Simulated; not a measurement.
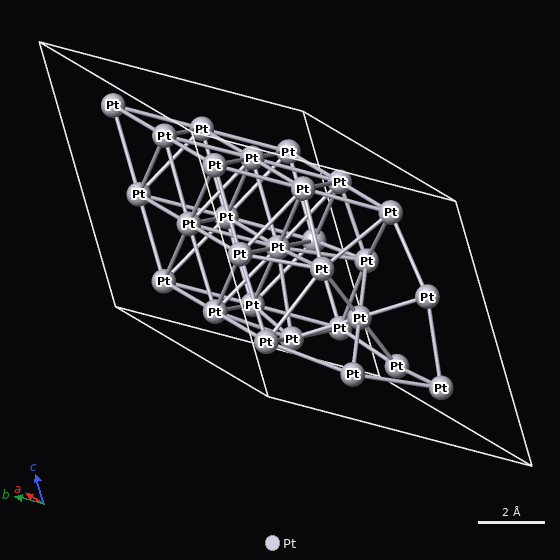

Shown here is a ball-and-stick view of the crystal, taken from a general direction. Thin lines show the supercell, with boundary atoms drawn in all their periodic places. The host is Pt, in a cell of 27 sites, and the cell is neutral.

Question: What kind of defect was put in?

Answer: An interstitial platinum atom. It is bonded to six Pt in an octahedral arrangement at about 2.4 Å.

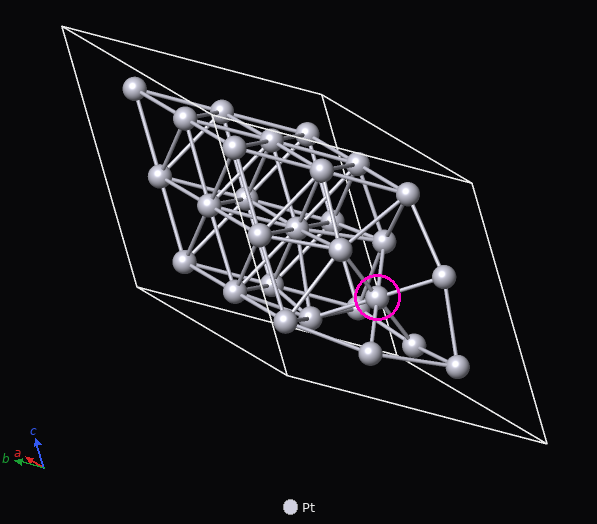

The same cell with a ring at the defect's site.

The atoms were relaxed in the host's cell with the program, DFT PBE, scalar-relativistic, plane waves, PAW.

Cost: the PBE relaxation behind this (28 atoms in its input) took 15 min of wall time on 4 threads of Intel Xeon at 2.7 GHz, with a peak memory of 4.7 GiB. The machine was shared with other jobs. The program was a development build.
